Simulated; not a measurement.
# Single-point calculation, with input and output: Ti3H

The run: single-point calculation of Ti3H (slab, 8 atoms in the cell). Method and program: DFT PBE, scalar-relativistic, plane waves, PAW, PAW set soft_1, no spin polarisation.

The structure derives from an entry of the Crystallography Open Database.

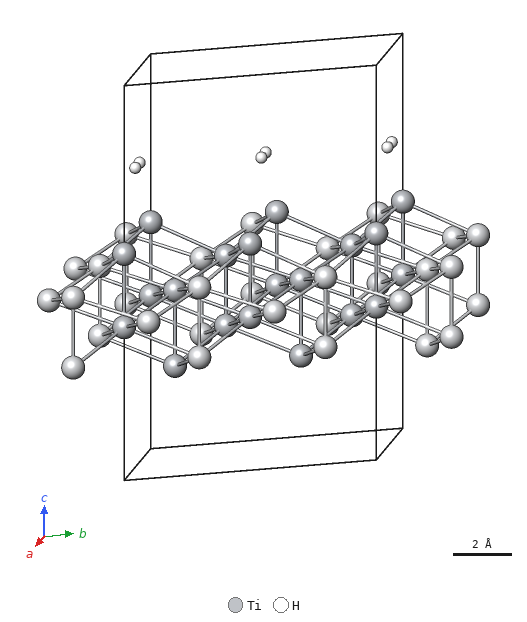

The structure as given in the input (ball-and-stick view of the 1 × 2 repeat of the cell, with the vacuum cut short, seen slightly off an axis; neighbours outside the cell are drawn fainter). An atom can appear more than once, as a periodic image.

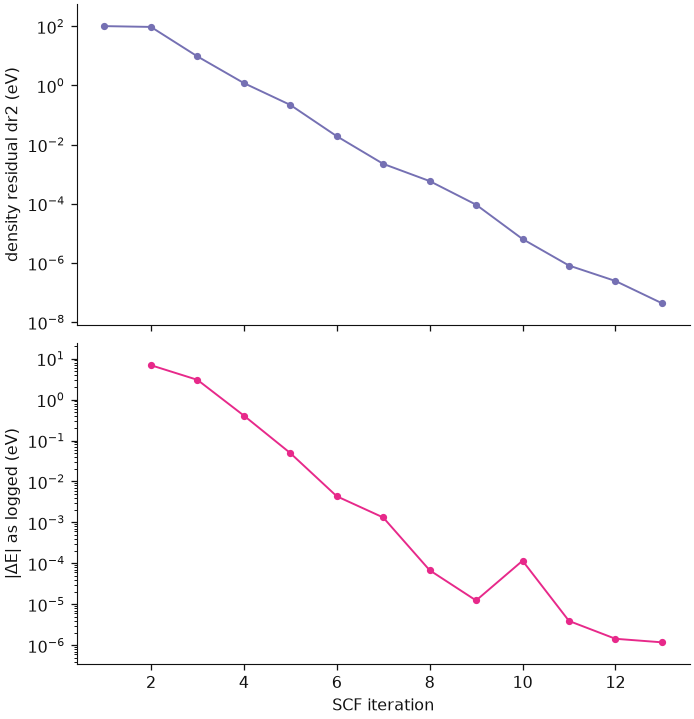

Convergence of the self-consistent field: density residual dr2 and size of the energy change against the SCF iteration. The residual falls at every step.

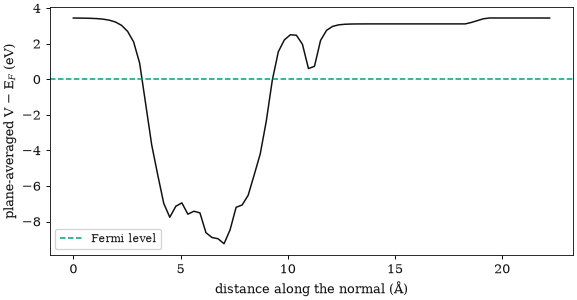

Plane average of the electrostatic potential energy of an electron across the cell, from the Fermi level. The vacuum level lies 3.11 eV above the Fermi level on the upper side and 3.44 eV on the lower.

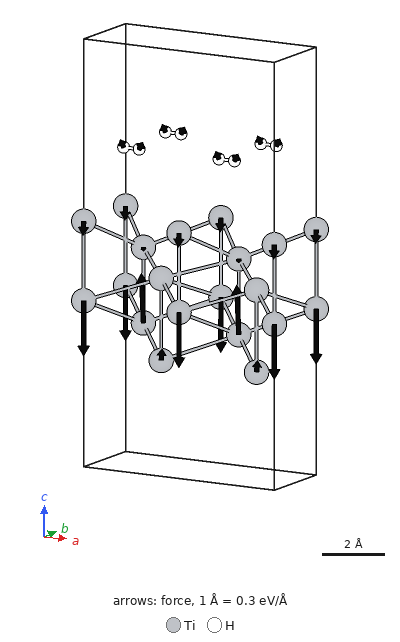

Forces on the atoms as black arrows (ball-and-stick view of the 2 × 1 repeat of the cell, with the vacuum cut short, seen slightly off an axis); the smallest are left out. The largest act on Ti3 (0.55 eV/Å); Ti2 (0.50 eV/Å). Atoms are counted from 1 in the order of the input and aren't labelled in the picture. The geometry is not a stationary point of this energy.

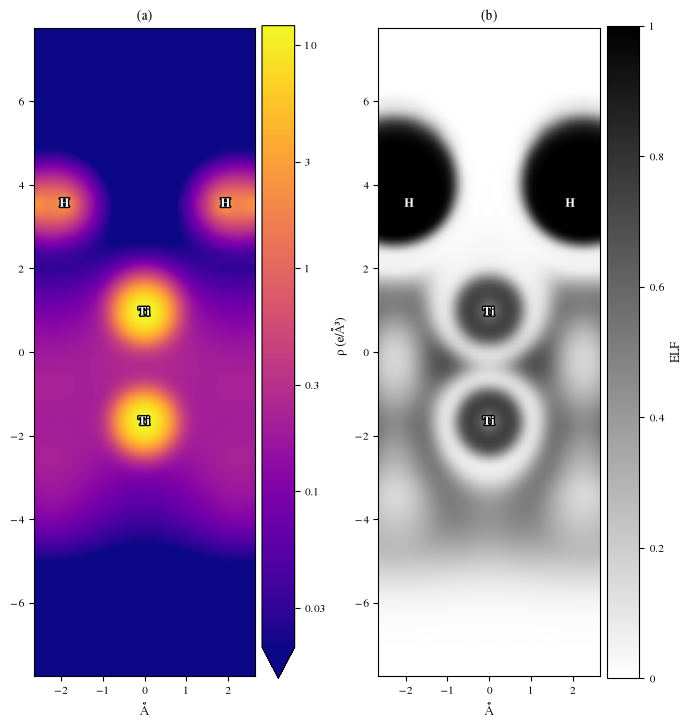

(a) valence pseudo-density; (b) ELF on the (010) plane of the calculation cell, a cut from vacuum to vacuum. Ti–Ti (2.62 Å): ρ at the midpoint is about 0.26 e/Å³; the ELF is about 0.15 at the midpoint; no localised pair between them. The density dies away to nearly zero in the vacuum. The strong features right at Ti lie inside the PAW spheres (semicore, d or f shells) and say nothing about bonding. The fields are those of the smooth PAW valence density.

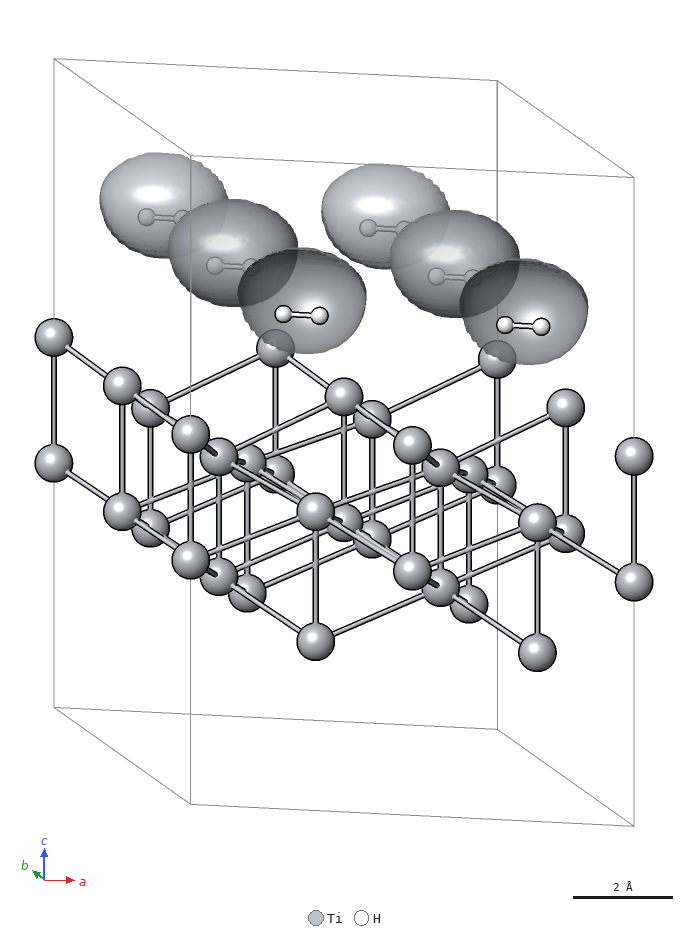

Isosurface of the electron localisation function at 0.9 (grey), seen slightly off an axis. Only the valence region is drawn (cores and ρ < 0.01 e/Å³ removed). Sticks mark near contacts. Values along some short contacts: Ti–Ti (2.49 Å): the ELF is about 0.15 at the midpoint (no shared electron pair).

These pictures come from the run below.

## Input file
```yaml
crystal:
  lattice:
    - [4.6037402164, 0.0, 0.0]
    - [-2.3018701082, 3.9869559799, 0.0]
    - [0.0, 0.0, 22.4968206792]
  atoms:
    - { symbol: Ti, position: [0.6666666667, 0.3333333333, 0.1778029019] }
    - { symbol: Ti, position: [0.3333333333, 0.6666666667, 0.2195747837] }
    - { symbol: Ti, position: [0.0, 0.0, 0.2613466656] }
    - { symbol: Ti, position: [0.6666666667, 0.3333333333, 0.2980472718] }
    - { symbol: Ti, position: [0.3333333333, 0.6666666667, 0.3304570052] }
    - { symbol: Ti, position: [0.0, 0.0, 0.3776898434] }
    - { symbol: H, position: [0.4185444916, 1.0, 0.4932617296] }
    - { symbol: H, position: [0.5814555084, 1.0, 0.4932617296] }
basis:
  ecutwfc: 420
kpoints:
  mp_grid: { grid: [6, 6, 1] }
hamiltonian:
  xc: pbe
  pseudopotentials: { kind: paw, paw: { folder: soft_1 } }
scf:
  occupations: { method: gaussian, width: 0.1 }
output:
  forces: true
  eigenvalues: true
  write_density: true
  write_potential: true
  elf: true
  volumetric_format: npy
efield:
  axis: 3
  dipole_correction: true
  ramp_width: 0.04
```

Command:
```bash
dft run input.yaml --threads 1 --pin off --max-ram 3072MiB --backend cpu --events-out ev --progress --plain --runs-dir out
```

## What the program printed
```
Engine: dft, aarch64-unknown-linux-gnu
Pseudopotentials: kind: paw
Pseudopotential: Ti, paw, valence charge 12, recommended cutoff 420 eV (normal), [file]
Pseudopotential: H, paw, valence charge 1, recommended cutoff 420 eV (normal), [file]
Functional definition: PBE
  parameter kappa = 0.804
  parameter beta = 0.06672455060314922
  exchange = pbe_x(kappa = kappa, mu = beta*pi^2/3)
  correlation = pbe_c(beta = beta)
Crystal: 8 atoms, lattice volume = 412.927 Å³
Basis set: ecut = 420 eV, 8133 PW (Γ), exchange–correlation on 64×64×320 points (8 copies of the dense FFT grid, shifted against one another)
Bands: 45, of which v1, the nominal top of the filled ones, is band 37 counted from 1 (36 counted from 0)
Symmetry: 2 space group operations
Space group: Cm (ITA 8), of the structure as read, at distance tolerance 7.4e-5 Å
k-points: 13 of 36 (time reversal used)
Non-local potential: Ti, projectors of the file, l = 0: 3, l = 1: 2, l = 2: 3, l = 3: 1
Non-local potential: H, projectors of the file, l = 0: 2, l = 1: 1
PAW form: soft (Blöchl's): semilocal exchange-correlation on the pseudo side does not see the compensation charge
PAW one-centre angular grid: Ti, 590 points (default); XC on 64 Gauss nodes
PAW one-centre angular grid: H, 110 points (default); XC on 64 Gauss nodes
Initial wavefunctions: pseudopotential atomic-orbital guess
Functional: x = pbe(κ = 0.804, μ = 0.2195149727645171), c = pbe(β = 0.06672455060314922)
SCF iter   1: F=—  HF=-15034.765498 eV  |F-HF|=—  |Δ(HF+E_count)|=         —  Δρ=6.62e-2  dr2=1.01e2  ethr=3.10e-3  p=0.000 e·Å  D=1.22e-6 V/Å  ΔV_dip=-0.00 eV  dr2_dipole=1.19e-1  V_vac-E_F(+/−)=8.05/8.05 eV  ⟨swp⟩=8.5  Hψ=2774  notcnv=0
efield: sawtooth ramp at fractional position 0.8155 (placed from the atoms, in the widest stretch of the axis that holds none; the zero of the levels goes with the place), width 0.0400; the density the first Hamiltonian is built on has a dipole p = 0.000 e·Å; the dipole correction subtracts the counter field D = 1.22e-6 V/Å, which shifts the + side's vacuum level by -0.00 eV against the − side's; the planar-averaged density in the ramp window peaks in size at 1.7e-6 e/Å³
preconditioner: auto → LDOS  [metal: Δε(μ)=0.028 eV  Ē_g=3.141 eV  σ=0.100 eV  W_gap=0.16  n_scr=68 (ndim 8)  ℏωp=9.3 eV  f_vac=0.573  D(μ)=15.23/eV (n_scr^D=108)  β→1.0]
SCF iter   2: F=—  HF=-15027.870908 eV  |F-HF|=—  |Δ(HF+E_count)|=    6.89e0  Δρ=7.71e-2  dr2=9.49e1  ethr=3.10e-3  p=0.045 e·Å  D=1.98e-2 V/Å  ΔV_dip=-0.44 eV  dr2_dipole=1.52e0  V_vac-E_F(+/−)=1.94/2.38 eV  ⟨swp⟩=7.7  Hψ=2490  notcnv=0  defer=24
SCF iter   3: F=—  HF=-15024.842836 eV  |F-HF|=—  |Δ(HF+E_count)|=    3.03e0  Δρ=2.46e-2  dr2=9.57e0  ethr=3.10e-3  p=0.045 e·Å  D=1.95e-2 V/Å  ΔV_dip=-0.44 eV  dr2_dipole=1.98e-2  V_vac-E_F(+/−)=4.25/4.69 eV  ⟨swp⟩=6.3  Hψ=1675  notcnv=0  defer=6
SCF iter   4: F=—  HF=-15024.437069 eV  |F-HF|=—  |Δ(HF+E_count)|=   4.06e-1  Δρ=9.42e-3  dr2=1.20e0  ethr=3.10e-3  p=0.028 e·Å  D=1.23e-2 V/Å  ΔV_dip=-0.28 eV  dr2_dipole=4.34e-3  V_vac-E_F(+/−)=3.45/3.72 eV  ⟨swp⟩=3.2  Hψ=898  notcnv=0  defer=14
SCF iter   5: F=—  HF=-15024.387774 eV  |F-HF|=—  |Δ(HF+E_count)|=   4.93e-2  Δρ=4.85e-3  dr2=2.19e-1  ethr=1.63e-3  p=0.033 e·Å  D=1.45e-2 V/Å  ΔV_dip=-0.33 eV  dr2_dipole=1.11e-3  V_vac-E_F(+/−)=3.17/3.49 eV  ⟨swp⟩=3.2  Hψ=834  notcnv=0  defer=12
SCF iter   6: F=—  HF=-15024.392120 eV  |F-HF|=—  |Δ(HF+E_count)|=   4.35e-3  Δρ=1.48e-3  dr2=1.92e-2  ethr=2.95e-4  p=0.036 e·Å  D=1.56e-2 V/Å  ΔV_dip=-0.35 eV  dr2_dipole=1.70e-5  V_vac-E_F(+/−)=3.09/3.44 eV  ⟨swp⟩=1.8  Hψ=658  notcnv=0  defer=12
SCF iter   7: F=—  HF=-15024.393436 eV  |F-HF|=—  |Δ(HF+E_count)|=   1.32e-3  Δρ=5.29e-4  dr2=2.23e-3  ethr=2.59e-5  p=0.035 e·Å  D=1.53e-2 V/Å  ΔV_dip=-0.34 eV  dr2_dipole=1.12e-5  V_vac-E_F(+/−)=3.09/3.44 eV  ⟨swp⟩=2.4  Hψ=704  notcnv=0  defer=12
SCF iter   8: F=—  HF=-15024.393504 eV  |F-HF|=—  |Δ(HF+E_count)|=   6.79e-5  Δρ=2.54e-4  dr2=5.84e-4  ethr=3.01e-6  p=0.035 e·Å  D=1.51e-2 V/Å  ΔV_dip=-0.34 eV  dr2_dipole=7.16e-7  V_vac-E_F(+/−)=3.10/3.44 eV  ⟨swp⟩=2.1  Hψ=714  notcnv=0  defer=12
SCF iter   9: F=—  HF=-15024.393516 eV  |F-HF|=—  |Δ(HF+E_count)|=   1.24e-5  Δρ=9.16e-5  dr2=9.29e-5  ethr=7.89e-7  p=0.034 e·Å  D=1.48e-2 V/Å  ΔV_dip=-0.33 eV  dr2_dipole=8.86e-7  V_vac-E_F(+/−)=3.11/3.45 eV  ⟨swp⟩=2.1  Hψ=617  notcnv=0  defer=12
SCF iter  10: F=—  HF=-15024.393632 eV  |F-HF|=—  |Δ(HF+E_count)|=   1.16e-4  Δρ=2.92e-5  dr2=6.42e-6  ethr=1.26e-7  p=0.034 e·Å  D=1.48e-2 V/Å  ΔV_dip=-0.33 eV  dr2_dipole=4.02e-7  V_vac-E_F(+/−)=3.11/3.44 eV  ⟨swp⟩=2.4  Hψ=726  notcnv=0  defer=12
SCF iter  11: F=—  HF=-15024.393636 eV  |F-HF|=—  |Δ(HF+E_count)|=   3.92e-6  Δρ=1.23e-5  dr2=8.14e-7  ethr=8.67e-9  p=0.034 e·Å  D=1.48e-2 V/Å  ΔV_dip=-0.33 eV  dr2_dipole=1.03e-7  V_vac-E_F(+/−)=3.11/3.44 eV  ⟨swp⟩=2.4  Hψ=733  notcnv=0  defer=12
SCF iter  12: F=—  HF=-15024.393638 eV  |F-HF|=—  |Δ(HF+E_count)|=   1.44e-6  Δρ=7.43e-6  dr2=2.45e-7  ethr=1.10e-9  p=0.034 e·Å  D=1.48e-2 V/Å  ΔV_dip=-0.33 eV  dr2_dipole=9.05e-9  V_vac-E_F(+/−)=3.11/3.44 eV  ⟨swp⟩=2.2  Hψ=714  notcnv=0  defer=12
SCF iter  13: F=-15024.393639 eV  HF=-15024.393639 eV  |F-HF|=3.21e-7  |Δ(HF+E_count)|=   1.18e-6  Δρ=3.33e-6  dr2=4.34e-8  ethr=1.35e-10  p=0.034 e·Å  D=1.48e-2 V/Å  ΔV_dip=-0.33 eV  dr2_dipole=4.62e-11  V_vac-E_F(+/−)=3.11/3.45 eV  ⟨swp⟩=29.6  Hψ=5662  notcnv=0
SCF 1 converged in 13 iterations: F = -15024.393639 eV  dr2 = 4.34e-8
  greatest PAW one-centre occupation: 0.999 electrons in one spin orbital (limit 2), on the Ti atom at site 3 (counted from 0), in its partial waves of l = 0
WARN: The output density's exchange-correlation potential varies sharply where the density is thin. Do not read a vacuum level from v_tot or v_xc, or from such a field of the output density. On a cell that repeats whose density bears no net charge and no dipole along the vacuum's axis use v_es (v_loc + v_h of the components); under efield.dipole_correction with no amplitude use v_es + v_field, which holds any external_charges[].barrier, or the levels of the report's work_function block, which leave it out; under a non-zero efield.amplitude the vacuum is tilted and has no level; on a cell that repeats and bears such a dipole with no correction it is tilted too, and efield.dipole_correction with no amplitude gives each side of its ramp a level where efield: is served; in a cell that repeats whose density bears a net charge (total_charge, or a fill off its count) it is curved and has none; of a slab under crystal.periodic whose density bears no net charge use v_es, which has a level on each side, short of where the two are joined; of another it falls or rises all the way out and has none; of a slab beside external_charges read slab_vacuum_level instead, which it has where they leave it neutral. The grid or the basis barely resolves most such structure, and the values can differ between equally converged runs; as a rule a tighter scf.convergence.dr2_threshold does not remove it. Where the density itself ripples (under the LDA too) a higher basis.ecutwfc lessens it. The files hold the spikes' plane waves up to the density's cutoff. Files: v_tot_of_output_density and the like, and their columns of v_z.tsv (output.write_potential); v_xc_of_output_density and the like, and their columns of v_comp_z.tsv (output.write_potential_components). Measured: with its Gaussian average of σ = 0.25 Å subtracted twice, the exchange-correlation potential is over 0.1 eV at 541 of the grid points where the equally averaged density (valence and model cores) is under 1e-3 e/Å³, and 0.648 eV at the most among them, at an averaged density of 9.4e-4 e/Å³. The input density's (outcome.potential() and, of a run that writes arrays, v_tot and v_xc) is over 0.1 eV, so measured, at 3303 points of its own thin density, 0.645 eV at the most. See output.write_potential in the manual, Limitations
SCF converged after 13 iterations
Free energy (F): -15024.393639 eV
Harris-Foulkes:  -15024.393639 eV  (|F-HF|=3.21e-7)
Internal energy: -15024.326084 eV  (E = F + TS)
E sigma→0 (E₀):  -15024.359862 eV
Entropy (-TS):   -0.067555 eV (-8.444 meV/atom)
Fermi energy:    1.042228 eV
Dipole field:    D = 0.014753 V/Å  (p = 0.033667 e·Å, saw-weighted, corrected)
Work function:   Φ+ = 3.1131 eV   Φ− = 3.4450 eV
Levels:          The Fermi level and band energies are counted from a zero that moves with the ramp; work functions are not
--- Per-component energies (eV) ---
  E_band       = -1827.122791
  E_kinetic    = 1712.905077
  E_local      = -61451.168553  (includes V_loc(G=0)·N_el)
  E_nonlocal   = 369.388768
  E_hartree    = 29739.066558
  E_xc         = -708.894263
  E_vxc        = -887.650561  (∫ρ·V_xc dr)
  E_paw        = -6257.274370  (= ΣΔE_a)
  E_vpaw       = -1050.016882  (= ΣTr[D̂ρ^β])
  E_aug_tail   = -0.002427  (compensation charges beyond the density's cutoff)
  E_efield     = 0.000248  (sawtooth field / dipole correction)
  E_vefield    = 1.282921  (∫n·V_field dr)
  E_ewald      = 21571.652877
  E_smearing   = -0.067555  (= −TS)
  E_closure    = 0.000000  (closes the sum)
  Σ components = -15024.393639   (vs F -15024.393639, Δ=0.00e0)
--- Forces (eV/Å), atoms counted from 1 ---
  atom   1  Ti     0.00000000     0.01222448     0.12041702
  atom   2  Ti     0.00000000    -0.02762859     0.49955520
  atom   3  Ti     0.00000000    -0.00180029    -0.55346277
  atom   4  Ti     0.00000000     0.01797238    -0.03087590
  atom   5  Ti     0.00000000     0.00315164    -0.04292148
  atom   6  Ti     0.00000000    -0.00861958    -0.14598981
  atom   7  H     -0.05349580     0.00235203     0.07666063
  atom   8  H      0.05349580     0.00235203     0.07666063
  max |Σ_I F_I| component: 4.35e-5 eV/Å
--- Band table (eV; the first three rows and the last of 13) ---
  k-point 0: bands = ["-55.9840", "-55.9391", "-55.3873", "-55.2692", "-55.2068", "-55.1130", "-32.3339", "-32.3044", "-32.2684", "-32.2657", "-32.2228", "-32.2205", "-31.8046", "-31.8010", "-31.7998", "-31.6724", "-31.6709", "-31.5363", "-31.5052", "-31.3946", "-31.3939", "-31.2887", "-31.2873", "-31.1570", "-6.4636", "-4.0069", "-2.0379", "-0.7370", "-0.7366", "-0.1027", "0.1284", "0.1292", "0.3999", "0.5918", "0.5938", "0.8755", "0.8762", "0.9092", "1.0781", "1.0798", "1.5955", "1.8660", "1.9209", "1.9242", "2.8403"]
  k-point 1: bands = ["-55.9835", "-55.9386", "-55.3779", "-55.2727", "-55.2113", "-55.1157", "-32.3368", "-32.3089", "-32.2704", "-32.2678", "-32.2252", "-32.2238", "-31.8437", "-31.8340", "-31.7747", "-31.6301", "-31.6216", "-31.5426", "-31.5053", "-31.3932", "-31.3824", "-31.3233", "-31.2895", "-31.1552", "-6.4335", "-3.7060", "-1.8308", "-0.6880", "-0.5787", "-0.2665", "-0.1291", "0.1964", "0.3012", "0.5402", "0.6380", "0.8627", "0.9765", "0.9809", "1.1978", "1.2882", "1.6260", "1.8327", "1.8662", "2.2607", "2.7362"]
  k-point 2: bands = ["-55.9824", "-55.9376", "-55.3541", "-55.2837", "-55.2215", "-55.1210", "-32.3428", "-32.3183", "-32.2803", "-32.2648", "-32.2344", "-32.2228", "-31.8760", "-31.8733", "-31.7165", "-31.6020", "-31.5718", "-31.5625", "-31.4566", "-31.4323", "-31.3894", "-31.3434", "-31.2922", "-31.1510", "-6.3726", "-2.8711", "-1.3196", "-0.7639", "-0.6844", "-0.3418", "-0.1592", "0.1899", "0.3684", "0.3943", "0.6608", "0.8708", "0.9590", "1.1429", "1.3873", "1.4751", "1.7332", "1.7926", "1.8487", "2.2625", "2.5237"]
  k-point 12: bands = ["-55.9818", "-55.9371", "-55.3375", "-55.2920", "-55.2287", "-55.1234", "-32.3439", "-32.3257", "-32.2843", "-32.2605", "-32.2380", "-32.2187", "-31.9187", "-31.8314", "-31.7141", "-31.6328", "-31.5723", "-31.5303", "-31.4868", "-31.4040", "-31.3611", "-31.3513", "-31.3097", "-31.1476", "-6.3127", "-2.1715", "-1.1714", "-0.9240", "-0.8769", "-0.3690", "-0.0676", "0.2380", "0.3472", "0.6719", "0.8411", "0.9210", "0.9563", "1.1448", "1.3694", "1.4335", "1.6368", "1.8200", "1.8682", "2.0421", "2.3039"]
```

## Key numbers

| quantity | value |
| --- | --- |
| outcome | converged |
| electrons treated | 74 |
| free energy | −15024.3936 eV |
| work function, top face | 3.11 eV |
| work function, bottom face | 3.44 eV |
| Fermi energy | 1.042 eV |
| gap on the k-point mesh | none (metallic) |
| work function (upper face) | 3.11 eV |
| largest force (length of the vector) | 0.553 eV/Å |
| hardware | 1 thread of Arm Neoverse V1, 24 GiB of memory available, shared host |
| wall time | 49 s |
| peak memory | 0.56 GiB |

## Remarks

The program warns: the exchange-correlation potential is rough where the density is thin.
